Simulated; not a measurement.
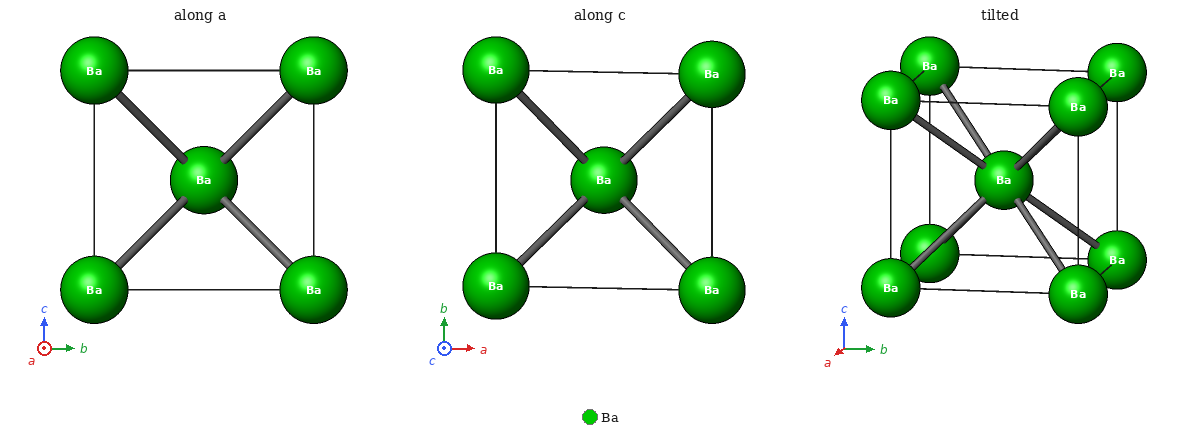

Ball-and-stick drawing of the structure, looking along the a axis, along the c axis and slightly off an axis. Lines trace the edges of the drawn cell (a repeat of the simulation cell).

The lattice constants are a = 5.000 Å, b = 5.000 Å, c = 5.000 Å, α = 90.00°, β = 90.00°, γ = 91.15°.

Bonding distances used: Ba–Ba up to 4.82 Å (cut-off distances).

How many atoms does the box hold, once sharing is allowed for?

Answer. 2 (barium), counting shared atoms by their share.

What does the coordination shell of Ba look like?

Answer. Eight Ba in a cubic arrangement at about 4.3 to 4.4 Å.

Describe the connectivity.

Answer. The bonds build a three-dimensional framework.

From which higher-symmetry structure does this one deviate slightly?

Answer. Strictly the space group is Fmmm (No. 69, within 0.01 Å). It is a distorted form of a body-centred cubic structure, space group Im-3m (No. 229) within 0.25 Å: body-centred cubic (W type).

Origin of the cell: a measured structure from the Crystallography Open Database. The cell was then strained or its atoms displaced on purpose. The program was used for an electronic-structure calculation on it.

Time and hardware: the PBE single point behind this needed 15 s (wall time) on one thread of Arm Neoverse V2, with a peak memory of 0.49 GiB. The command was `dft run input.yaml --threads 1 --pin off --max-ram 2560MiB --backend cpu --events-out ev --progress --plain --runs-dir out`. The host was shared, so the time is rough. The program was a development build.
